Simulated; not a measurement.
# Two runs on SnO

System: SnO (P4/nmm, 16 atoms in the cell, total charge −1).
Method of run A: DFT, PBE, plane waves, PAW, no spin polarisation.

The structure derives from a Materials Project entry. Text and figures count atoms from 1; the logs count them from 0 in places.

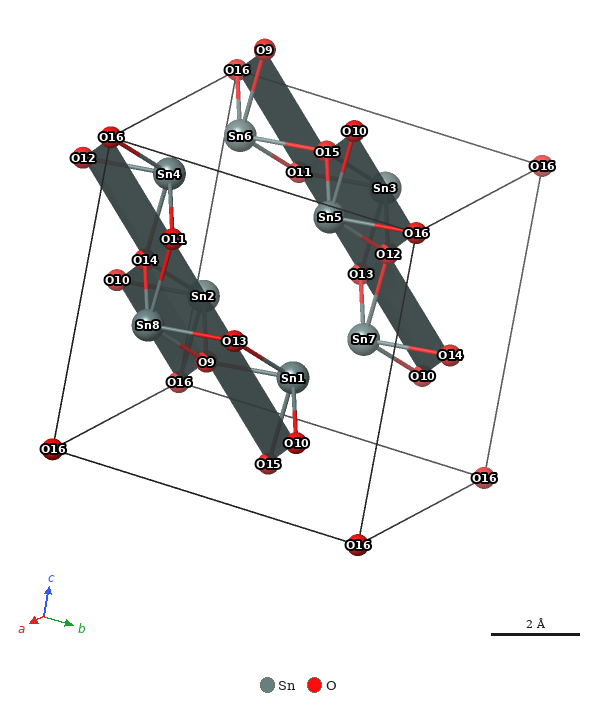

The starting structure (polyhedral view of the cell of the calculation, seen slightly off an axis; polyhedra are completed across the faces of the cell; atoms are numbered from 1 in the order of the input). An atom can appear more than once, as a periodic image.

## Input, run A
```yaml
crystal:
  lattice:
    - [-3.8682628216, 3.8682628216, -5.0662401758]
    - [-3.8682628216, -3.8682628216, 5.0662401758]
    - [3.8682628216, 3.8682628216, 5.0662401758]
  atoms:
    - { symbol: Sn, position: [0.75, 0.6143878418, 0.3643878418] }
    - { symbol: Sn, position: [0.25, 0.1143878418, 0.3643878418] }
    - { symbol: Sn, position: [0.25, 0.6143878418, 0.8643878418] }
    - { symbol: Sn, position: [0.75, 0.1143878418, 0.8643878418] }
    - { symbol: Sn, position: [0.75, 0.6356121582, 0.8856121582] }
    - { symbol: Sn, position: [0.25, 0.1356121582, 0.8856121582] }
    - { symbol: Sn, position: [0.25, 0.6356121582, 0.3856121582] }
    - { symbol: Sn, position: [0.75, 0.1356121582, 0.3856121582] }
    - { symbol: O, position: [0.5, 0.25, 0.25] }
    - { symbol: O, position: [0.0, 0.75, 0.25] }
    - { symbol: O, position: [0.0, 0.25, 0.75] }
    - { symbol: O, position: [0.5, 0.75, 0.75] }
    - { symbol: O, position: [0.0, 0.5, 0.5] }
    - { symbol: O, position: [0.5, 0.0, 0.5] }
    - { symbol: O, position: [0.5, 0.5, 0.0] }
    - { symbol: O, position: [0.0, 0.0, 0.0] }
basis:
  ecutwfc: 420
kpoints:
  mp_grid: { grid: [6, 6, 6] }
hamiltonian:
  xc: pbe
scf:
  occupations: { method: gaussian, width: 0.1 }
output:
  forces: true
  eigenvalues: true
  stress: true
relax:
  adjacent_minimum: "off"
  f_tol: 0.015
  max_steps: 60
  cell: { stress_tol: 0.15 }
total_charge: -1
accuracy: high
```

Launched with:
```bash
dft run input.yaml --threads 2 --pin off --max-ram 5120MiB --backend cpu --events-out ev --progress --plain --runs-dir out
```

Hardware: 2 threads of Arm Neoverse V1, 24 GiB of memory available, shared host.

## Output, shortened to warnings, some set-up lines, iterations and results (run A)
```
Basis set: ecut = 420 eV, 5917 PW (Γ), exchange–correlation on 120×120×120 points (8 copies of the dense FFT grid, shifted against one another)
Symmetry: 64 space group operations
k-points: 30 of 216
Initial density: superposition of atomic densities (neutral atoms scaled as one to the charged cell's electrons: chi_scale 0, normalization atom), corrected by the library's trained network
[...]
SCF iter   1: F=—  HF=-52724.228527 eV  |F-HF|=—  |Δ(HF+E_count)|=         —  Δρ=1.87e-2  dr2=1.54e0  ethr=1.77e-3  ⟨swp⟩=6.3  Hψ=11230  notcnv=0  defer=10
SCF iter   2: F=—  HF=-52723.810029 eV  |F-HF|=—  |Δ(HF+E_count)|=   4.18e-1  Δρ=8.05e-3  dr2=2.24e-1  ethr=9.56e-4  ⟨swp⟩=4.0  Hψ=6210  notcnv=0  defer=256
SCF iter   3: F=—  HF=-52723.744602 eV  |F-HF|=—  |Δ(HF+E_count)|=   6.54e-2  Δρ=3.15e-3  dr2=6.91e-2  ethr=1.39e-4  ⟨swp⟩=2.0  Hψ=4022  notcnv=0  defer=256
SCF iter   4: F=—  HF=-52723.720742 eV  |F-HF|=—  |Δ(HF+E_count)|=   2.39e-2  Δρ=9.21e-4  dr2=4.26e-3  ethr=4.29e-5  ⟨swp⟩=2.8  Hψ=4955  notcnv=0  defer=256
SCF iter   5: F=—  HF=-52723.719978 eV  |F-HF|=—  |Δ(HF+E_count)|=   7.64e-4  Δρ=2.42e-4  dr2=1.71e-4  ethr=2.65e-6  ⟨swp⟩=2.1  Hψ=3851  notcnv=0  defer=256
[... 50 lines ...]
SCF iter   6: F=-52722.807566 eV  HF=-52722.807566 eV  |F-HF|=2.18e-11  |Δ(HF+E_count)|=  7.28e-12  Δρ=1.89e-8  dr2=1.02e-12  ethr=1.00e-12  ⟨swp⟩=1.0  Hψ=2910  notcnv=0
SCF iter   7: F=-52722.807566 eV  HF=-52722.807566 eV  |F-HF|=1.46e-11  |Δ(HF+E_count)|=    0.00e0  Δρ=5.32e-9  dr2=9.66e-14  ethr=1.00e-12  ⟨swp⟩=1.0  Hψ=2910  notcnv=0
SCF iter   8: F=-52722.807566 eV  HF=-52722.807566 eV  |F-HF|=1.46e-11  |Δ(HF+E_count)|=  1.46e-11  Δρ=1.59e-9  dr2=5.69e-15  ethr=1.00e-12  ⟨swp⟩=1.1  Hψ=6010  notcnv=0
SCF 7 converged in 8 iterations: F = -52722.807566 eV  dr2 = 5.69e-15
relax step   7: F+E_penalty+E_count = -52722.80756629 eV  Δ(F+E_penalty+E_count) = +4.137e-3 eV  max|allowed force component| = 5.414e-3 eV/Å  Δτ_max = 0.0000 Å  P = -0.048 …
basis re-selected at this cell: Δ(F+E_penalty+E_count) = +4.137e-3 eV, ΔP = -0.014 GPa vs the last step (what re-selecting the basis moved, of the pressure what is left beyond the Pulay correction that the steps carried, after the strain that the cell walked since its last selection, with what the …
SCF converged after 8 iterations
Free energy (F): -52722.807566 eV
Harris-Foulkes:  -52722.807566 eV  (|F-HF|=1.46e-11)
Internal energy: -52722.802230 eV  (E = F + TS)
E sigma→0 (E₀):  -52722.804898 eV
Entropy (-TS):   -0.005336 eV (-0.333 meV/atom)
Fermi energy:    10.979750 eV
--- Per-component energies (eV) ---
  E_band       = -721.069031
  E_kinetic    = 2902.251251
  E_local      = -10167.961110  (includes V_loc(G=0)·N_el)
  E_nonlocal   = 128.959366
  E_hartree    = 5537.645565
  E_xc         = -3659.819793
  E_vxc        = -1532.912843  (∫ρ·V_xc dr)
  E_paw        = -34355.427719  (= ΣΔE_a)
  E_vpaw       = -3126.715834  (= ΣTr[D̂ρ^β])
  E_aug_tail   = 0.019017  (compensation charges beyond the density's cutoff)
  E_ewald      = -13108.468807
  E_smearing   = -0.005336  (= −TS)
  E_closure    = -0.000000  (closes the sum)
  E_deformation_potential = -15.447995  (in the stress; not in F)
  Σ components = -52722.807566   (vs F -52722.807566, Δ=0.00e0)
--- Forces (eV/Å), atoms counted from 1 ---
  atom   1  Sn    -0.00000000     0.00000000    -0.00541425
  atom   2  Sn    -0.00000000    -0.00000000    -0.00541425
  atom   3  Sn     0.00000000     0.00000000    -0.00541425
  atom   4  Sn    -0.00000000     0.00000000    -0.00541425
  atom   5  Sn     0.00000000     0.00000000     0.00541425
  atom   6  Sn    -0.00000000    -0.00000000     0.00541425
  atom   7  Sn    -0.00000000     0.00000000     0.00541425
  atom   8  Sn    -0.00000000     0.00000000     0.00541425
  atom   9  O      0.00000000    -0.00000000    -0.00000000
  atom  10  O      0.00000000     0.00000000     0.00000000
  atom  11  O      0.00000000     0.00000000    -0.00000000
  atom  12  O      0.00000000    -0.00000000    -0.00000000
  atom  13  O      0.00000000     0.00000000     0.00000000
  atom  14  O      0.00000000    -0.00000000    -0.00000000
  atom  15  O      0.00000000    -0.00000000    -0.00000000
  atom  16  O      0.00000000     0.00000000    -0.00000000
  max |Σ_I F_I| component: 5.06e-17 eV/Å
[...]
```

For run B the input was changed thus:
```diff
-total_charge: -1
-accuracy: high
```

Predict how the results change.

The total energies belong to different systems, so their difference says nothing on which is more stable or more accurate. A gap of 0.50 eV opens on the mesh, where run A has none. The volume per atom goes from 17.47 to 18.95 Å³. A charged cell is computed with a uniform neutralising background, so its energy and pressure depend on the cell and aren't those of a real crystal. The SCF takes 11 iterations over all geometry steps against 46. On the same kind of shared host run B took about 0.29 times as long.

## Output, shortened to warnings, some set-up lines, iterations and results (run B)
```
Basis set: ecut = 420 eV, 5917 PW (Γ), exchange–correlation on 100×100×100 points (8 copies of the dense FFT grid, shifted against one another)
Symmetry: 64 space group operations
k-points: 30 of 216
Initial density: superposition of atomic densities (neutral atoms: chi_scale 0, normalization atom), corrected by the library's trained network
[...]
SCF iter   1: F=—  HF=-52733.614614 eV  |F-HF|=—  |Δ(HF+E_count)|=         —  Δρ=1.25e-3  dr2=3.80e-3  ethr=1.77e-3  ⟨swp⟩=6.1  Hψ=11165  notcnv=0  defer=2
SCF iter   2: F=—  HF=-52733.619300 eV  |F-HF|=—  |Δ(HF+E_count)|=   4.69e-3  Δρ=8.28e-4  dr2=1.38e-3  ethr=2.37e-6  ⟨swp⟩=2.1  Hψ=5728  notcnv=0  defer=10
SCF iter   3: F=—  HF=-52733.621202 eV  |F-HF|=—  |Δ(HF+E_count)|=   1.90e-3  Δρ=3.66e-4  dr2=3.51e-4  ethr=8.63e-7  ⟨swp⟩=2.0  Hψ=3817  notcnv=0  defer=10
SCF iter   4: F=—  HF=-52733.621260 eV  |F-HF|=—  |Δ(HF+E_count)|=   5.87e-5  Δρ=1.12e-4  dr2=6.00e-5  ethr=2.19e-7  ⟨swp⟩=2.0  Hψ=3813  notcnv=0  defer=10
SCF iter   5: F=—  HF=-52733.621125 eV  |F-HF|=—  |Δ(HF+E_count)|=   1.35e-4  Δρ=3.18e-5  dr2=2.97e-6  ethr=3.75e-8  ⟨swp⟩=2.2  Hψ=3908  notcnv=0  defer=10
[... 5 lines ...]
SCF iter   2: F=—  HF=-52733.621129 eV  |F-HF|=—  |Δ(HF+E_count)|=   9.92e-5  Δρ=1.88e-6  dr2=9.99e-9  ethr=1.01e-11  ⟨swp⟩=4.0  Hψ=7979  notcnv=0
SCF iter   3: F=—  HF=-52733.621129 eV  |F-HF|=—  |Δ(HF+E_count)|=   1.03e-8  Δρ=1.37e-6  dr2=5.43e-9  ethr=6.24e-12  ⟨swp⟩=2.0  Hψ=4065  notcnv=0
SCF iter   4: F=-52733.621129 eV  HF=-52733.621129 eV  |F-HF|=8.44e-10  |Δ(HF+E_count)|=   3.23e-9  Δρ=5.34e-7  dr2=1.10e-9  ethr=1.00e-12  ⟨swp⟩=4.9  Hψ=11408  notcnv=0
SCF 2 converged in 4 iterations: F = -52733.621129 eV  dr2 = 1.10e-9
relax step   2: F+E_penalty+E_count = -52733.62112945 eV  Δ(F+E_penalty+E_count) = -3.332e-9 eV  max|allowed force component| = 3.349e-5 eV/Å  Δτ_max = 0.0000 Å  P = +0.010 …
basis re-selected at this cell: Δ(F+E_penalty+E_count) = -3.332e-9 eV, ΔP = -0.000 GPa vs the last step (what re-selecting the basis moved, of the pressure what is left beyond the Pulay correction that the steps carried, after the strain that the cell walked since its last selection, with what the …
SCF converged after 4 iterations
Free energy (F): -52733.621129 eV
Harris-Foulkes:  -52733.621129 eV  (|F-HF|=8.44e-10)
Internal energy: -52733.621126 eV  (E = F + TS)
E sigma→0 (E₀):  -52733.621128 eV
Entropy (-TS):   -0.000003 eV (-0.000 meV/atom)
Fermi energy:    8.996915 eV
--- Per-component energies (eV) ---
  E_band       = -891.709099
  E_kinetic    = 2886.887471
  E_local      = -11582.899464  (includes V_loc(G=0)·N_el)
  E_nonlocal   = 127.090111
  E_hartree    = 6159.291069
  E_xc         = -3649.706767
  E_vxc        = -1519.152105  (∫ρ·V_xc dr)
  E_paw        = -34352.155967  (= ΣΔE_a)
  E_vpaw       = -3122.238597  (= ΣTr[D̂ρ^β])
  E_aug_tail   = 0.019025  (compensation charges beyond the density's cutoff)
  E_ewald      = -12322.146606
  E_smearing   = -0.000003  (= −TS)
  E_closure    = 0.000000  (closes the sum)
  Σ components = -52733.621129   (vs F -52733.621129, Δ=0.00e0)
--- Forces (eV/Å), atoms counted from 1 ---
  atom   1  Sn     0.00000000     0.00000000    -0.00003349
  atom   2  Sn     0.00000000     0.00000000    -0.00003349
  atom   3  Sn     0.00000000     0.00000000    -0.00003349
  atom   4  Sn     0.00000000     0.00000000    -0.00003349
  atom   5  Sn     0.00000000     0.00000000     0.00003349
  atom   6  Sn    -0.00000000     0.00000000     0.00003349
  atom   7  Sn    -0.00000000     0.00000000     0.00003349
  atom   8  Sn     0.00000000     0.00000000     0.00003349
  atom   9  O     -0.00000000    -0.00000000     0.00000000
  atom  10  O     -0.00000000     0.00000000     0.00000000
  atom  11  O     -0.00000000    -0.00000000     0.00000000
  atom  12  O     -0.00000000     0.00000000     0.00000000
  atom  13  O      0.00000000     0.00000000    -0.00000000
  atom  14  O      0.00000000    -0.00000000    -0.00000000
  atom  15  O      0.00000000     0.00000000    -0.00000000
  atom  16  O      0.00000000    -0.00000000    -0.00000000
  max |Σ_I F_I| component: 4.99e-17 eV/Å
--- Stress (GPa, compression-positive) ---
        0.000639       0.000000      -0.000000
[...]
```

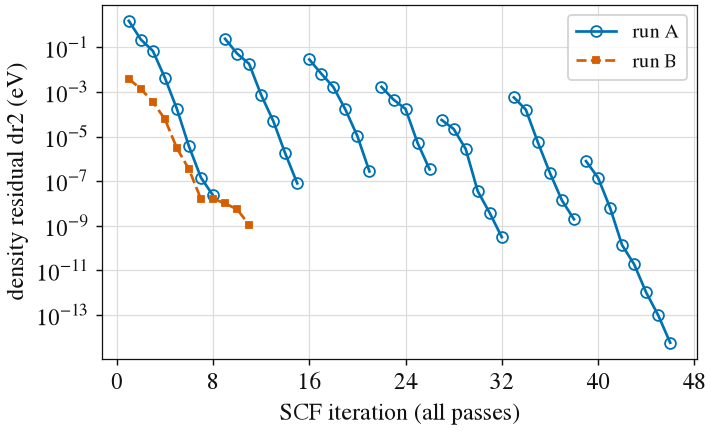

Convergence of the two runs: density residual dr2 against the SCF iteration. A break in a curve parts two SCF passes. Run A takes 46 iterations in all, and run B takes 11.

## The two runs side by side

| quantity | run A | run B |
| --- | --- | --- |
| outcome | converged | converged |
| free energy per atom (eV) | −3295.1755 | −3295.8513 |
| gap on the mesh (eV) | 0.00 | 0.50 |
| pressure (GPa) | −0.05 | 0.01 |
| volume per atom (Å³) | 17.47 | 18.95 |
| largest force (eV/Å) | 0.005 | 0.000 |
| SCF iterations | 46 | 11 |
| irreducible k-points | 30 | 30 |
| wall time (shared host) | 4.2 min | 73 s |

For run A: The cell is charged and computed with a neutralising background, so its energy and pressure depend on the cell and aren't those of a real crystal. The cell holds an odd number of electrons but the run has no spin polarisation.
